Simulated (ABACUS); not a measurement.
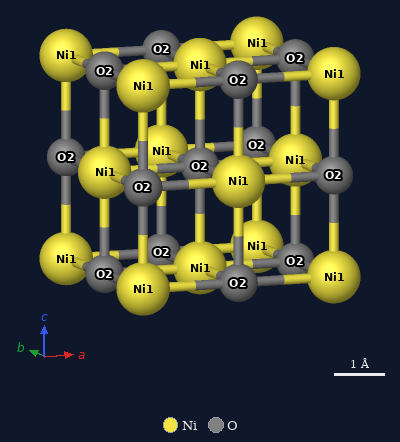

The starting structure (ball-and-stick view of the cell 4 times as large as that of the calculation, set on its symmetry axes, seen slightly off an axis; atoms are numbered from 1 in the order of the input). Near neighbours in the crystal (not all of them lie inside the picture): Ni has 6 O at 2.09 Å; O has 6 Ni at 2.09 Å.

# Geometry relaxation of NiO (part 1 of 4)

System: NiO (2 atoms in the cell).
Method: Kohn-Sham DFT of a periodic cell, PBE with D3(BJ), PseudoDojo NC SR 0.4.1 PBE standard, spin-polarised (ABACUS 3.10.1).

The structure derives from an entry of the Crystallography Open Database. It belongs to a series of runs on one base structure; here: dispersion = D3(BJ).

**The program's output**
```
ABACUS v3.10.1

               Atomic-orbital Based Ab-initio Computation at UStc

 ------------------------------------------------------------------------------------

 READING GENERAL INFORMATION
                           global_out_dir = OUT.NiO/
                           global_in_card = INPUT
                               pseudo_dir = ./
                              orbital_dir = ./
                                    DSIZE = 4
                                    GSIZE = 1

 READING UNITCELL INFORMATION
                                    ntype = 2
                  lattice constant (Bohr) = 1.88973
              lattice constant (Angstrom) = 1

 READING ATOM TYPE 1
                               atom label = Ni
                      L=0, number of zeta = 3
                      L=1, number of zeta = 2
                      L=2, number of zeta = 2
                      L=3, number of zeta = 1
             number of atom for this type = 1
               magnetization of element 1 = 1

 READING ATOM TYPE 2
                               atom label = O
                      L=0, number of zeta = 2
                      L=1, number of zeta = 2
                      L=2, number of zeta = 1
             number of atom for this type = 1
               magnetization of element 2 = 0

                        TOTAL ATOM NUMBER = 2
DIRECT COORDINATES
    atom                   x                   y                   z     mag                  vx                  vy                  vz
taud_Ni1            0.0000000000        0.0000000000        0.0000000000  1.0000        0.0000000000        0.0000000000        0.0000000000
taud_O1            0.5000000000        0.5000000000        0.5000000000  0.0000        0.0000000000        0.0000000000        0.0000000000

                          Volume (Bohr^3) = 122.492
                             Volume (A^3) = 18.1514

 Lattice vectors: (Cartesian coordinate: in unit of a_0)
                   +0             +2.0859             +2.0859
              +2.0859                  +0             +2.0859
              +2.0859             +2.0859                  +0
 Reciprocal vectors: (Cartesian coordinate: in unit of 2 pi/a_0)
            -0.239704           +0.239704           +0.239704
            +0.239704           -0.239704           +0.239704
            +0.239704           +0.239704           -0.239704
 The esolver type has been set to : ksdft_lcao

                PAO radial cut off (Bohr) = 7

 Read in pseudopotential file is Ni.upf
                     pseudopotential type = NC
          exchange-correlation functional = PBE
                 nonlocal core correction = 1
                        valence electrons = 18
                                     lmax = 2
                           number of zeta = 4
                     number of projectors = 6
                           L of projector = 0
                           L of projector = 0
                           L of projector = 1
                           L of projector = 1
                           L of projector = 2
                           L of projector = 2
                PAO radial cut off (Bohr) = 7

 Read in pseudopotential file is O.upf
                     pseudopotential type = NC
          exchange-correlation functional = PBE
                 nonlocal core correction = 1
                        valence electrons = 6
                                     lmax = 2
                           number of zeta = 2
                     number of projectors = 5
                           L of projector = 0
                           L of projector = 0
                           L of projector = 1
                           L of projector = 1
                           L of projector = 2
     initial pseudo atomic orbital number = 14
 The readin total magnetization is 1

 SETUP THE ELECTRONS NUMBER
            electron number of element Ni = 18
      total electron number of element Ni = 18
             electron number of element O = 6
       total electron number of element O = 6
            AUTOSET number of electrons:  = 24
                           occupied bands = 12
                                   NLOCAL = 39
                                   NBANDS = 17
                                   NBANDS = 17
                                   NLOCAL = 39

%%%%%%%%%%%%%%%%%%%%%%%%%%%%%%%%%%%%%%%%%%%%%%%%%%%%%%%%%%%%%%%%%%%%%%%%%%%%%%%%%%%%%%%%%%%%%%%%%%%%%%%%%%
 Warning: the number of valence electrons in pseudopotential > 10 for Ni: [Ar] 3d8 4s2
 Pseudopotentials with additional electrons can yield (more) accurate outcomes, but may be less efficient.
 If you're confident that your chosen pseudopotential is appropriate, you can safely ignore this warning.
%%%%%%%%%%%%%%%%%%%%%%%%%%%%%%%%%%%%%%%%%%%%%%%%%%%%%%%%%%%%%%%%%%%%%%%%%%%%%%%%%%%%%%%%%%%%%%%%%%%%%%%%%%

 SETUP THE PLANE WAVE BASIS
 energy cutoff for charge/potential (unit:Ry) = 400
            fft grid for charge/potential = [ 36, 36, 36 ]
                        fft grid division = [ 3, 3, 3 ]
        big fft grid for charge/potential = [ 12, 12, 12 ]
                                     nbxx = 432
                                     nrxx = 11664

 SETUP PLANE WAVES FOR CHARGE/POTENTIAL
                    number of plane waves = 16529
                         number of sticks = 847

 PARALLEL PW FOR CHARGE/POTENTIAL
     PROC   COLUMNS(POT)             PW
        1            212           4133
        2            212           4134
        3            211           4129
        4            212           4133
 --------------- sum -------------------
        4            847          16529
                            number of |g| = 211
                                  max |g| = 36.0838
                                  min |g| = 0.172375

----------- Double Check Mixing Parameters Begin ------------
mixing_type: broyden
mixing_beta: 0.4
mixing_gg0: 1
mixing_gg0_min: 0.1
mixing_beta_mag: 1.6
mixing_gg0_mag: 0
mixing_ndim: 8
----------- Double Check Mixing Parameters End ------------

 LATTICE VECTORS: (CARTESIAN COORDINATE: IN UNIT OF A0)
                   +0             +2.0859             +2.0859
              +2.0859                  +0             +2.0859
              +2.0859             +2.0859                  +0
                       right hand lattice = 1
                                   NORM_A = 2.94991
                                   NORM_B = 2.94991
                                   NORM_C = 2.94991
                           ALPHA (DEGREE) = 60
                           BETA  (DEGREE) = 60
                           GAMMA (DEGREE) = 60

 The lattice vectors have been changed (STRU_SIMPLE.cif)

(for optimal symmetric configuration:)
                             BRAVAIS TYPE = 3
                     BRAVAIS LATTICE NAME = 03. Cubic F (face-centered)
                                    ibrav = 3
                                    IBRAV = 3
                                  BRAVAIS = FACE CENTERED CUBIC
                       LATTICE CONSTANT A = 4.1718
Original cell was already a primitive cell.
                        ROTATION MATRICES = 48
              PURE POINT GROUP OPERATIONS = 48
                   SPACE GROUP OPERATIONS = 48
                              POINT GROUP = O_h
               POINT GROUP IN SPACE GROUP = O_h

 SETUP K-POINTS
                                    nspin = 2
                   Input type of k points = Monkhorst-Pack(Gamma)
                                   nkstot = 512
                       right hand lattice = 1
(for reciprocal lattice: )
                             BRAVAIS TYPE = 2
                     BRAVAIS LATTICE NAME = 02. Cubic I (body-centered)
                                    ibrav = 2
                       right hand lattice = 1
(for k-lattice: )
                             BRAVAIS TYPE = 2
                     BRAVAIS LATTICE NAME = 02. Cubic I (body-centered)
                                    ibrav = 2
                       right hand lattice = 1
                        ROTATION MATRICES = 48
                               nkstot_ibz = 29
K-POINTS REDUCTION ACCORDING TO SYMMETRY
     IBZ    DIRECT_X    DIRECT_Y    DIRECT_Z  WEIGHT  ibz2bz
       1  0.00000000  0.00000000  0.00000000  0.0020       0
       2  0.12500000  0.12500000  0.12500000  0.0156       1
       3  0.25000000  0.25000000  0.25000000  0.0156       2
       4  0.37500000  0.37500000  0.37500000  0.0156       3
       5  0.50000000  0.50000000  0.50000000  0.0078       4
       6  0.12500000  0.12500000  0.00000000  0.0117       9
       7  0.25000000  0.25000000  0.12500000  0.0469      10
       8  0.37500000  0.37500000  0.25000000  0.0469      11
       9  0.50000000  0.50000000  0.37500000  0.0469      12
      10  0.50000000  0.37500000  0.37500000  0.0469      13
      11  0.37500000  0.25000000  0.25000000  0.0469      14
      12  0.12500000  0.12500000  0.25000000  0.0234      15
      13  0.25000000  0.25000000  0.00000000  0.0117      18
      14  0.37500000  0.37500000  0.12500000  0.0469      19
      15  0.50000000  0.50000000  0.25000000  0.0469      20
      16 -0.37500000  0.37500000  0.37500000  0.0469      21
      17  0.50000000  0.25000000  0.25000000  0.0234      22
      18  0.37500000  0.37500000  0.00000000  0.0117      27
      19  0.50000000  0.50000000  0.12500000  0.0469      28
      20 -0.25000000  0.37500000  0.37500000  0.0234      29
      21  0.50000000  0.50000000  0.00000000  0.0059      36
      22  0.37500000  0.25000000  0.12500000  0.0469      83
      23  0.50000000  0.37500000  0.25000000  0.0938      84
      24  0.50000000  0.37500000 -0.37500000  0.0469      85
      25  0.50000000  0.37500000  0.12500000  0.0469      92
      26  0.50000000  0.37500000 -0.25000000  0.0938      93
      27 -0.37500000  0.37500000  0.25000000  0.0469      94
      28 -0.12500000  0.50000000  0.37500000  0.0234     101
      29  0.50000000  0.25000000 -0.25000000  0.0117     166

                               nkstot now = 29
[... K-POINTS DIRECT COORDINATES: 29 rows ...]

           k-point number in this process = 29
       minimum distributed K point number = 29
[... stars of the k points ...]
                             nks(nspin=2) = 58
                          nkstot(nspin=2) = 58

[... K-POINTS CARTESIAN COORDINATES: 58 rows ...]

[... K-POINTS DIRECT COORDINATES: 58 rows ...]

 SETUP PLANE WAVES FOR WAVE FUNCTIONS
     energy cutoff for wavefunc (unit:Ry) = 100
              fft grid for wave functions = [ 36, 36, 36 ]
                    number of plane waves = 2741
                         number of sticks = 253

 PARALLEL PW FOR WAVE FUNCTIONS
     PROC   COLUMNS(POT)             PW
        1             64            688
        2             63            684
        3             63            685
        4             63            684
 --------------- sum -------------------
        4            253           2741

 SET NONLOCAL PSEUDOPOTENTIAL PROJECTORS
 SET NONLOCAL PSEUDOPOTENTIAL PROJECTORS
 max number of nonlocal projetors among all species is 6

 -------------------------------------------
 STEP OF RELAXATION : 1
 -------------------------------------------

DFT-D3 Dispersion correction parameters autoset
----------------------------------
 Parameters  Original   Autoset
----------------------------------
         s6    default     1.0000
         s8    default     0.7875
         a1    default     0.4289
         a2    default     4.4407
----------------------------------
XC functional: pbe

 SETUP SEARCHING RADIUS FOR PROGRAM TO SEARCH ADJACENT ATOMS
                  longest orb rcut (Bohr) = 7
   longest nonlocal projector rcut (Bohr) = 1.7
                     search radius (Bohr) = 17.4
              searching radius is (Bohr)) = 17.4
         searching radius unit is (Bohr)) = 1.89
                         PeriodicBoundary = 1
                        Radius(unit:lat0) = 9.21
                                   glayer = [ 5, 5, 5 ]
                             glayer_minus = [ 4, 4, 4 ]

Find the coordinate range of the input atom(unit:lat0).
                                  min_tau = [ -16.7, -16.7, -16.7 ]
                                  max_tau = [ 18.8, 18.8, 18.8 ]
                                BoxNumber = [ 9, 9, 9 ]

 SETUP EXTENDED REAL SPACE GRID FOR GRID INTEGRATION
                          real space grid = [ 36, 36, 36 ]
                 big cell numbers in grid = [ 12, 12, 12 ]
             meshcell numbers in big cell = [ 3, 3, 3 ]
                        extended fft grid = [ 19, 19, 19 ]
                dimension of extened grid = [ 51, 51, 51 ]
                            UnitCellTotal = 125
              Atom number in sub-FFT-grid = 2
    Local orbitals number in sub-FFT-grid = 39
                                ParaV.nnr = 35548
                                 init_chg = atomic

 LCAO ALGORITHM --------------- ION=   1  ELEC=   1--------------------------------
          total magnetism (Bohr mag/cell) = 0.832557
       absolute magnetism (Bohr mag/cell) = 0.832916
                        nelec for spin up = 12.4163
                      nelec for spin down = 11.5837

 Density error is 0.0738447219097
----------------------------------------------------------
     Energy           Rydberg                 eV
----------------------------------------------------------
 E_KohnSham     -368.5771529856      -5014.7494332219
 E_Harris       -366.8146317377      -4990.7691014043
 E_Fermi        1.0187103382         13.8602652116
----------------------------------------------------------

 LCAO ALGORITHM --------------- ION=   1  ELEC=   2--------------------------------
          total magnetism (Bohr mag/cell) = 0.964893
       absolute magnetism (Bohr mag/cell) = 0.965451
                        nelec for spin up = 12.4824
                      nelec for spin down = 11.5176

 Density error is 0.032094957942
----------------------------------------------------------
     Energy           Rydberg                 eV
----------------------------------------------------------
 E_KohnSham     -368.5937943238      -5014.9758502436
 E_Harris       -366.6398541454      -4988.3911302659
 E_Fermi        1.0538899392         14.3389082379
----------------------------------------------------------

 LCAO ALGORITHM --------------- ION=   1  ELEC=   3--------------------------------
          total magnetism (Bohr mag/cell) = 1.12318
       absolute magnetism (Bohr mag/cell) = 1.12454
                        nelec for spin up = 12.5616
                      nelec for spin down = 11.4384

 Density error is 0.0220938050457
----------------------------------------------------------
     Energy           Rydberg                 eV
----------------------------------------------------------
 E_KohnSham     -368.5957599775      -5015.0025943346
 E_Harris       -369.3249759178      -5024.9240861954
 E_Fermi        1.0858799828         14.7741551103
----------------------------------------------------------

 LCAO ALGORITHM --------------- ION=   1  ELEC=   4--------------------------------
          total magnetism (Bohr mag/cell) = 1.39999
       absolute magnetism (Bohr mag/cell) = 1.4018
                        nelec for spin up = 12.7
                      nelec for spin down = 11.3

 Density error is 0.00777670554856
----------------------------------------------------------
     Energy           Rydberg                 eV
----------------------------------------------------------
 E_KohnSham     -368.5992988793      -5015.0507435641
 E_Harris       -368.6665631223      -5015.9659205395
 E_Fermi        1.0820947887         14.7226549022
----------------------------------------------------------

 LCAO ALGORITHM --------------- ION=   1  ELEC=   5--------------------------------
          total magnetism (Bohr mag/cell) = 1.73209
       absolute magnetism (Bohr mag/cell) = 1.73593
                        nelec for spin up = 12.866
                      nelec for spin down = 11.134

 Density error is 0.00805759444729
----------------------------------------------------------
     Energy           Rydberg                 eV
----------------------------------------------------------
 E_KohnSham     -368.6018220574      -5015.0850731629
 E_Harris       -369.0839360518      -5021.6445705717
 E_Fermi        1.0851304981         14.7639578472
----------------------------------------------------------

 LCAO ALGORITHM --------------- ION=   1  ELEC=   6--------------------------------
          total magnetism (Bohr mag/cell) = 1.72681
       absolute magnetism (Bohr mag/cell) = 1.73056
                        nelec for spin up = 12.8634
                      nelec for spin down = 11.1366

 Density error is 0.00819162606287
----------------------------------------------------------
     Energy           Rydberg                 eV
----------------------------------------------------------
 E_KohnSham     -368.5994891630      -5015.0533325067
 E_Harris       -369.0889425383      -5021.7126873154
 E_Fermi        1.0851652312         14.7644304161
```

Hardware: a run of the PBE+D3(BJ) cell relaxation behind this (2 atoms in its input) on 4 MPI ranks of Intel Xeon Platinum 8259CL (Skylake/Cascade Lake). Launch command: `OMP_NUM_THREADS=1 mpirun -np 4 abacus > log`.
